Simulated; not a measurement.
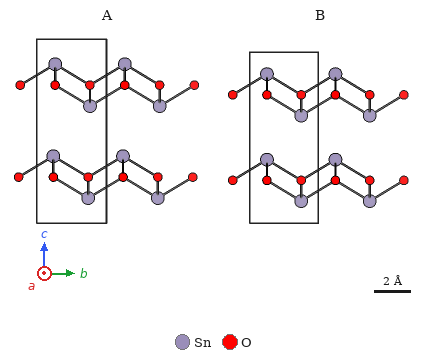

Two geometries of a crystal of SnO (set up in Cmce), drawn at one scale. One is the start of a relaxation, the other its converged end. A ball-and-stick model of the cell of the calculation, repeated 1 × 2 × 1 with one cell outlined, seen along the a axis.

All numbers below come from an electronic-structure code, DFT PBEsol, scalar-relativistic, plane waves, PAW. Set-up: plane-wave cutoff 420 eV; k-point mesh 10 × 10 × 4; occupations gaussian; smearing width 0.02 eV; no spin polarisation; cell and atoms relaxed; force threshold 0.005 eV/Å; at most 80 steps.

Which of the two is the end point?

Answer. Structure B is the relaxed one. The largest moves relative to the cell, 0.10 Å, are those of Sn atoms. By element the largest moves are Sn 0.10 Å, O 0.06 Å. The drawn cell changes as follows: a = b 3.871 → 3.806 Å (−1.7 %), c 10.222 → 9.503 Å (−7.0 %); the volume changes by −10.2 %. Some distances before and after: O–Sn 2.264 → 2.224 Å. The space group (tolerance 0.01 Å) goes from Cmce (No. 64) to P4/nmm (No. 129). After 8 accepted moves (11 points after the start) the energy has fallen by 0.159 eV per cell of the calculation. The largest force component goes from 0.38 to 0.0013 eV/Å. The pressure goes from −4.05 to 0.00 GPa. The SCF was repeated 3 times at an unchanged geometry on a basis and grid sized afresh for the cell, which shifted the energy by 24.9 meV per cell of the calculation at most. Cost: 2.7 min on 2 threads of Intel(R) Xeon(R) Platinum 8375C CPU @ 2.90GHz (Ice Lake) (shared host), peak memory 0.83 GiB.

Limits of the set-up: without a dispersion correction the spacing of layers or molecules that only dispersion holds together is unreliable.
